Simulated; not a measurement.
# AlCu3 (Pm-3m): elastic constants with PBEsol

Aim: the elastic constants of AlCu3 with PBEsol.

All numbers are computed with an electronic-structure code; they aren't measurements. Logs are shortened: lines on timing, memory, paths and dates and some standing lists are left out, and cuts for length are marked.

## 1. The structure

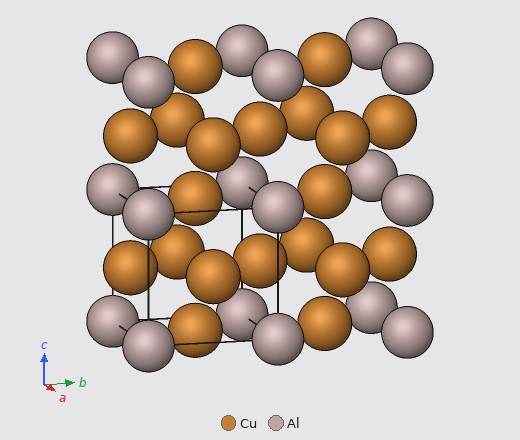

The structure, seen slightly off an axis (copper orange, aluminium light grey).

The cell comes from a database or a generator and needn't be the stable form of this composition.

## 2. Elastic constants, PBEsol

The input, input.yaml:

```yaml
crystal:
  lattice:
    - [3.63737667, 0.0, 0.0]
    - [0.0, 3.63737667, 0.0]
    - [0.0, 0.0, 3.63737667]
  atoms:
    - { symbol: Cu, position: [0.0, 0.5, 0.5] }
    - { symbol: Cu, position: [0.5, 0.0, 0.5] }
    - { symbol: Cu, position: [0.5, 0.5, 0.0] }
    - { symbol: Al, position: [0.0, 0.0, 0.0] }
hamiltonian:
  xc: pbesol
  pseudopotentials: { kind: paw }
kpoints:
  mp_grid: { grid: [6, 6, 6] }
scf:
  occupations: { method: fermi_dirac, width: 0.05 }
output:
  forces: true
  stress: true
elastic:
  mode: relaxed_ion
  stencil: two_point
```

Potentials or basis: built-in PAW.

Run with:

```sh
dft run input.yaml --threads 2 --pin off --max-ram 5632MiB --backend cpu --events-out ev --progress --plain --runs-dir out
```

Standard output:

```text
Warning: RAYON_NUM_THREADS=2 ignored (pool sized by the plan → 2); use --threads N
Engine: dft, aarch64-unknown-linux-gnu
Pseudopotentials: kind: paw
Pseudopotential: Cu, paw, valence charge 19, recommended cutoff 420 eV (normal), Cu.paw
Pseudopotential: Al, paw, valence charge 3, recommended cutoff 420 eV (normal), Al.paw
Functional definition: PBEsol
  exchange = pbesol_x
  correlation = pbesol_c
Crystal: 4 atoms, lattice volume = 48.124 Å³
Basis set: ecut = 420 eV, 925 PW (Γ), exchange–correlation on 50×50×50 points (8 copies of the dense FFT grid, shifted against one another)
Bands: 36, of which v1, the nominal top of the filled ones, is band 30 counted from 1 (29 counted from 0)
Symmetry: 48 space group operations
Space group: Pm-3m (ITA 221), of the structure as read, at distance tolerance 3.6e-5 Å
k-points: 20 of 216
Non-local potential: Cu, projectors of the file, l = 0: 3, l = 1: 2, l = 2: 3, l = 3: 1
Non-local potential: Al, projectors of the file, l = 0: 2, l = 1: 2, l = 2: 1
PAW form: soft (Blöchl's): semilocal exchange-correlation on the pseudo side does not see the compensation charge
PAW frozen core: Cu, regenerated for the run's functional, and the local potential with it (the file was generated under x = pbe(κ = 0.804, μ = 0.2195149727645171), c = pbe(β = 0.06672455060314922))
PAW frozen core: Al, regenerated for the run's functional, and the local potential with it (the file was generated under x = pbe(κ = 0.804, μ = 0.2195149727645171), c = pbe(β = 0.06672455060314922))
PAW one-centre angular grid: Cu, 590 points (default); XC on 64 Gauss nodes
PAW one-centre angular grid: Al, 110 points (default); XC on 64 Gauss nodes
Initial density: superposition of atomic densities (neutral atoms: chi_scale 0, normalization atom), corrected by the library's trained network
Initial wavefunctions: pseudopotential atomic-orbital guess
Functional: x = pbesol(κ = 0.804, μ = 0.12345679012345678), c = pbesol(β = 0.046)
SCF iter   1: F=—  HF=-20291.676227 eV  |F-HF|=—  |Δ(HF+E_count)|=         —  Δρ=1.28e-2  dr2=3.78e-2  ethr=1.77e-3  ⟨swp⟩=5.8  Hψ=2620  notcnv=0  defer=7
preconditioner: auto → Resta (q_TF=auto, 2.830 Å⁻¹)  ε∞=14.2  [insulator: Δε(μ)=0.525 eV  Ē_g=8.856 eV  σ=0.050 eV  W_gap=0.76  n_scr=18 (ndim 8)  ℏωp=32.1 eV  f_vac=0.000  D(μ)=0.85/eV (n_scr^D=6)  ε∞_Penn≈14.2]
SCF iter   2: F=—  HF=-20291.666843 eV  |F-HF|=—  |Δ(HF+E_count)|=   9.38e-3  Δρ=8.89e-4  dr2=4.71e-4  ethr=6.31e-5  ⟨swp⟩=2.0  Hψ=1310  notcnv=0  defer=23
SCF iter   3: F=—  HF=-20291.666404 eV  |F-HF|=—  |Δ(HF+E_count)|=   4.39e-4  Δρ=1.22e-3  dr2=4.15e-4  ethr=7.84e-7  ⟨swp⟩=2.0  Hψ=1240  notcnv=0  defer=23
SCF iter   4: F=—  HF=-20291.666235 eV  |F-HF|=—  |Δ(HF+E_count)|=   1.69e-4  Δρ=1.95e-4  dr2=2.90e-5  ethr=6.92e-7  ⟨swp⟩=2.4  Hψ=955  notcnv=0  defer=23
SCF iter   5: F=—  HF=-20291.666219 eV  |F-HF|=—  |Δ(HF+E_count)|=   1.61e-5  Δρ=7.13e-5  dr2=4.95e-6  ethr=4.84e-8  ⟨swp⟩=2.0  Hψ=1045  notcnv=0  defer=23
SCF iter   6: F=—  HF=-20291.666213 eV  |F-HF|=—  |Δ(HF+E_count)|=   5.71e-6  Δρ=1.34e-5  dr2=1.08e-7  ethr=8.25e-9  ⟨swp⟩=2.0  Hψ=988  notcnv=0  defer=23
SCF iter   7: F=—  HF=-20291.666213 eV  |F-HF|=—  |Δ(HF+E_count)|=   2.96e-8  Δρ=3.33e-6  dr2=4.06e-9  ethr=1.80e-10  ⟨swp⟩=2.0  Hψ=1252  notcnv=0  defer=23
SCF iter   8: F=—  HF=-20291.666213 eV  |F-HF|=—  |Δ(HF+E_count)|=   1.58e-9  Δρ=8.72e-7  dr2=2.77e-10  ethr=6.77e-12  ⟨swp⟩=2.1  Hψ=883  notcnv=0  defer=23
SCF iter   9: F=—  HF=-20291.666213 eV  |F-HF|=—  |Δ(HF+E_count)|=  6.55e-11  Δρ=7.37e-8  dr2=1.34e-12  ethr=4.61e-13 (applied; sched 1.00e-12)  ⟨swp⟩=2.4  Hψ=1065  notcnv=0  defer=23
SCF iter  10: F=-20291.666213 eV  HF=-20291.666213 eV  |F-HF|=7.28e-12  |Δ(HF+E_count)|=  7.28e-12  Δρ=1.14e-8  dr2=4.26e-14  ethr=1.00e-12  ⟨swp⟩=7.7  Hψ=2985  notcnv=0
SCF 1 converged in 10 iterations: F = -20291.666213 eV  dr2 = 4.26e-14
Crystal: 4 atoms, lattice volume = 48.028 Å³
Symmetry: 16 space group operations
k-points: 40 of 216
Initial density: handed on by an earlier stage of this run
Initial wavefunctions: those handed on with the density
[... 42 lines left out ...]
iter 1 solved again at ethr=1.11e-11 eV; its pass at ethr=3.10e-3 eV (dr2=6.68e-9 eV) is discarded
SCF iter   1: F=—  HF=-20291.666184 eV  |F-HF|=—  |Δ(HF+E_count)|=         —  Δρ=5.14e-6  dr2=7.63e-9  ethr=1.11e-11  ⟨swp⟩=2.3  Hψ=7588  notcnv=0  defer=33
preconditioner: auto → Resta (q_TF=auto, 2.830 Å⁻¹)  ε∞=14.0  [insulator: Δε(μ)=0.513 eV  Ē_g=8.903 eV  σ=0.050 eV  W_gap=0.72  n_scr=18 (ndim 8)  ℏωp=32.1 eV  f_vac=0.000  D(μ)=0.85/eV (n_scr^D=6)  ε∞_Penn≈14.0]
SCF iter   2: F=—  HF=-20291.666164 eV  |F-HF|=—  |Δ(HF+E_count)|=   2.03e-5  Δρ=2.62e-6  dr2=1.99e-9  ethr=1.11e-11  ⟨swp⟩=3.0  Hψ=3939  notcnv=0  defer=33
SCF iter   3: F=—  HF=-20291.666164 eV  |F-HF|=—  |Δ(HF+E_count)|=  2.00e-10  Δρ=1.11e-6  dr2=3.40e-10  ethr=3.32e-12  ⟨swp⟩=2.3  Hψ=2470  notcnv=0  defer=33
SCF iter   4: F=—  HF=-20291.666164 eV  |F-HF|=—  |Δ(HF+E_count)|=  8.37e-11  Δρ=2.68e-7  dr2=2.70e-11  ethr=5.66e-13 (applied; sched 1.00e-12)  ⟨swp⟩=2.2  Hψ=2764  notcnv=0  defer=55
SCF iter   5: F=—  HF=-20291.666164 eV  |F-HF|=—  |Δ(HF+E_count)|=  3.64e-12  Δρ=1.24e-7  dr2=4.40e-12  ethr=4.50e-14 (applied; sched 1.00e-12)  ⟨swp⟩=2.1  Hψ=2724  notcnv=0  defer=62
SCF iter   6: F=—  HF=-20291.666164 eV  |F-HF|=—  |Δ(HF+E_count)|=  7.28e-12  Δρ=8.26e-8  dr2=2.43e-12  ethr=7.33e-15 (applied; sched 1.00e-12)  ⟨swp⟩=2.0  Hψ=2682  notcnv=0  defer=63
SCF iter   7: F=—  HF=-20291.666164 eV  |F-HF|=—  |Δ(HF+E_count)|=  3.64e-12  Δρ=2.03e-8  dr2=1.91e-13  ethr=4.05e-15 (applied; sched 1.00e-12)  ⟨swp⟩=2.0  Hψ=2645  notcnv=0  defer=63
SCF iter   8: F=-20291.666164 eV  HF=-20291.666164 eV  |F-HF|=3.64e-12  |Δ(HF+E_count)|=    0.00e0  Δρ=8.03e-9  dr2=4.31e-14  ethr=1.00e-12  ⟨swp⟩=4.0  Hψ=5941  notcnv=0
SCF 5 converged in 8 iterations: F = -20291.666164 eV  dr2 = 4.31e-14
SCF converged after 10 iterations
Free energy (F): -20291.666213 eV
Harris-Foulkes:  -20291.666213 eV  (|F-HF|=7.28e-12)
Internal energy: -20291.659533 eV  (E = F + TS)
E sigma→0 (E₀):  -20291.662873 eV
Entropy (-TS):   -0.006679 eV (-1.670 meV/atom)
Fermi energy:    15.455569 eV
--- Per-component energies (eV) ---
  E_band       = -1156.685184
  E_kinetic    = 926.212198
  E_local      = -13930.564511  (includes V_loc(G=0)·N_el)
  E_nonlocal   = 1179.959336
  E_hartree    = 6195.490904
  E_xc         = -309.023997
  E_vxc        = -378.695502  (∫ρ·V_xc dr)
  E_paw        = -5329.708494  (= ΣΔE_a)
  E_vpaw       = -1344.579238  (= ΣTr[D̂ρ^β])
  E_aug_tail   = 0.000745  (compensation charges beyond the density's cutoff)
  E_ewald      = -9024.663461
  E_core_change = 0.637746  (= ΣΔE_core)
  E_smearing   = -0.006679  (= −TS)
  E_closure    = 0.000000  (closes the sum)
  Σ components = -20291.666213   (vs F -20291.666213, Δ=0.00e0)
--- Forces (eV/Å), atoms counted from 1 ---
  atom   1  Cu     0.00000000     0.00000000     0.00000000
  atom   2  Cu     0.00000000    -0.00000000    -0.00000000
  atom   3  Cu     0.00000000    -0.00000000    -0.00000000
  atom   4  Al    -0.00000000     0.00000000    -0.00000000
  max |Σ_I F_I| component: 9.53e-29 eV/Å
--- Stress (GPa, compression-positive) ---
       -0.714246       0.000000       0.000000
       -0.000000      -0.714246       0.000000
        0.000000       0.000000      -0.714246
  P = ⅓ Tr σ = -0.7142 GPa (-7.142 kbar)
--- Band table (eV; the first three rows and the last of 20) ---
  k-point 0: bands = ["-97.5048", "-97.4921", "-97.4921", "-55.0693", "-55.0693", "-55.0693", "-55.0514", "-55.0514", "-55.0514", "-54.9248", "-54.9248", "-54.9248", "4.5842", "9.9134", "10.4833", "10.4833", "10.7651", "10.7651", "10.7651", "12.1809", "12.1809", "12.1809", "12.8383", "12.8383", "13.0634", "13.3082", "13.3082", "13.3082", "14.9884", "14.9884", "14.9884", "19.6970", "19.6970", "20.4162", "25.7969", "25.7969"]
  k-point 1: bands = ["-97.5041", "-97.4929", "-97.4922", "-55.0676", "-55.0676", "-55.0674", "-55.0521", "-55.0521", "-55.0516", "-54.9269", "-54.9257", "-54.9257", "4.9063", "9.9571", "10.3429", "10.6530", "10.8099", "10.8099", "10.8271", "12.0851", "12.0851", "12.1175", "12.7052", "12.8388", "12.9499", "12.9499", "12.9734", "13.3084", "13.6576", "15.7090", "15.7090", "19.7597", "20.2349", "22.0673", "24.0909", "24.0909"]
  k-point 2: bands = ["-97.5021", "-97.4948", "-97.4922", "-55.0637", "-55.0637", "-55.0634", "-55.0540", "-55.0540", "-55.0518", "-54.9314", "-54.9277", "-54.9277", "5.8460", "9.0878", "10.4412", "10.9193", "10.9193", "10.9747", "11.0710", "11.8813", "11.8813", "11.9669", "12.1974", "12.5220", "12.5220", "12.6106", "12.6826", "12.8773", "13.3088", "17.2115", "17.2115", "19.9406", "20.6750", "21.4619", "21.4619", "22.9994"]
  k-point 19: bands = ["-97.4964", "-97.4964", "-97.4964", "-55.0853", "-55.0853", "-55.0853", "-55.0278", "-55.0278", "-55.0278", "-54.9907", "-54.9052", "-54.9052", "8.8518", "10.1867", "10.1867", "10.1867", "11.6877", "11.6877", "11.6877", "12.2917", "12.2917", "12.2917", "12.3256", "12.3256", "12.3256", "12.3948", "12.3948", "13.1334", "13.1334", "13.1334", "13.8242", "16.6711", "17.0789", "17.0789", "17.0789", "31.8662"]
--- Elastic constants: 2 strain directions × 2 members + reference (group order 48) ---
  dense FFT box of the reference and of every strained cell: 25×25×25
  strains applied: 11, 23; error gains: componentwise 1.00 (the most a stress slope's error grows in a printed constant), spectral 1.73 (1 for all six strains in a standard setting)
  C = ∂σ_k/∂η_j (tension-positive GPa; Voigt order 11 22 33 23 13 12):
       186.319    132.020    132.020     -0.000     -0.000     -0.000
       132.020    186.319    132.020     -0.000     -0.000     -0.000
       132.020    132.020    186.319     -0.000     -0.000     -0.000
        -0.000     -0.000      0.000    104.580     -0.000      0.000
         0.000      0.000     -0.000      0.000    104.580      0.000
        -0.000      0.000     -0.000      0.000      0.000    104.580
  reference stress σ⁰ (GPa):      0.714      0.714      0.714     -0.000     -0.000      0.000
  C* (energy form; C + prestress term) asymmetry max|C*_kj − C*_jk| = 2.842e-14 GPa — a small one proves nothing (zero by symmetry where the batch's group is 432, −43m or m−3m); a large one is finite-difference/SCF noise where every solve meets its electron count
  moduli (Voigt/Reuss/Hill, GPa): K = 150.12/150.12/150.12   G = 73.61/48.85/61.23   E = 161.70   ν = 0.320
  mechanically stable: yes (min eigenvalue of sym C = 54.30 GPa)
  strain η (Voigt 11):  stress-route row diagonal C_11 = 186.32 GPa, energy-path curvature d²(F+E_count+ΔE)/dδ²/Ω₀ = 186.44 GPa
         δ    σ_11 (GPa)             F (eV)   n_scf  n_hpsi   n_pw
    -2.000e-3       0.3383      -20291.6665367      10   29236    968   relax 0 steps, max|allowed force component| 3.20e-29 eV/Å
     2.000e-3       1.0835      -20291.6656980       9   24408    968   relax 0 steps, max|allowed force component| 9.47e-30 eV/Å
  strain η (Voigt 23):  stress-route row diagonal C_44 = 104.58 GPa, energy-path curvature d²(F+E_count+ΔE)/dδ²/Ω₀ = 103.85 GPa
         δ    σ_23 (GPa)             F (eV)   n_scf  n_hpsi   n_pw
    -2.000e-3      -0.2092      -20291.6661635       9   35165    968   relax 0 steps, max|allowed force component| 5.07e-29 eV/Å
     2.000e-3       0.2092      -20291.6661635       8   31633    968   relax 0 steps, max|allowed force component| 5.09e-29 eV/Å
```

It took 21 s on 2 threads of Arm Neoverse N1, shared host; peak memory 0.38 GiB.

Results:

* Free energy: -20291.6662 eV
* Pressure: -0.7 GPa
* Band gap on the k mesh: none (metal or under the smearing width)
* Elastic constants C11, C12, C44: 186, 132, 105 GPa
* Voigt bulk modulus: 150 GPa

Elastic tensor in Voigt notation (GPa, in the Cartesian axes of the cell as first typed):
```
186 132 132   0   0   0
132 186 132   0   0   0
132 132 186   0   0   0
  0   0   0 105   0   0
  0   0   0   0 105   0
  0   0   0   0   0 105
```

Caveat: elastic constants of metals need much finer meshes, so these are rough; the PAW data sets come from PBE, with cores solved anew for the run's functional, which leaves a small shift of forces and pressure.
